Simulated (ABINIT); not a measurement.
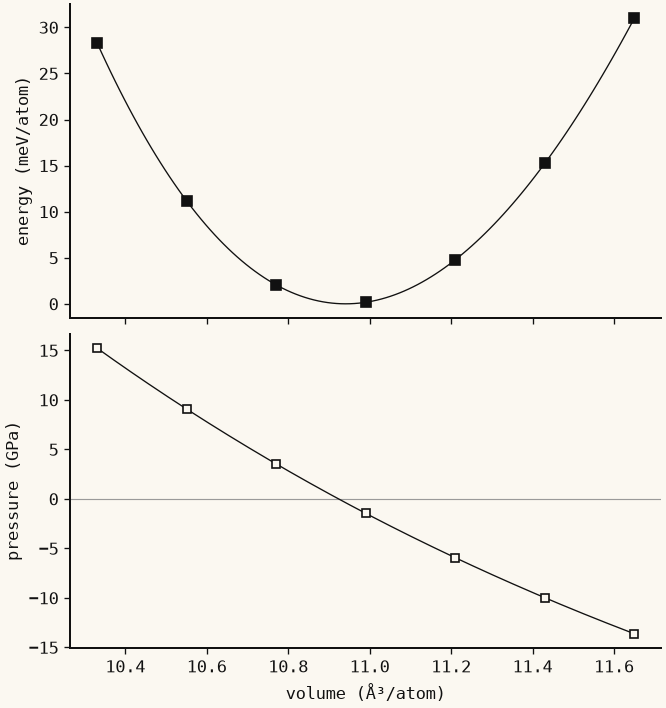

The picture above shows the energy and pressure against volume for ZrO₂, space group Fm-3m (No. 225).

Cell as given: a = 3.599 Å, b = 3.599 Å, c = 3.599 Å, α = 60.00°, β = 60.00°, γ = 60.00°; 3 atoms.

Method: plane-wave DFT, no spin polarisation; energies at scaled volumes of the given cell, shape and fractions fixed, counted from the fit's minimum, third-order Birch-Murnaghan fit (ABINIT 10.8.3). Level: revPBE with D3(BJ).

- k mesh: 9×9×9
- occupations: Fermi–Dirac
- smearing width: 0.05 eV
- potentials: JTH PAW PBE v2.0
- wave cutoff: 625.9 eV
- program settings: ecut fine grid 1224.51 eV

The numbers behind the figure:

```csv
volume (Å³/atom),energy (meV/atom),pressure (GPa)
10.33,28.27,15.22
10.55,11.16,9.07
10.77,2.05,3.53
10.99,0.16,-1.46
11.21,4.78,-5.94
11.43,15.26,-9.98
11.65,30.98,-13.62
```

Caveats: pressures at fixed basis lie under the slope of the energies.

Run time: the revPBE+D3(BJ) equation of state behind this (3 atoms in its input) took 2.6 min on one thread of Arm Neoverse V1. The command was `abinit run.abi > log 2>&1`. The host was shared with other jobs, which can slow a run.
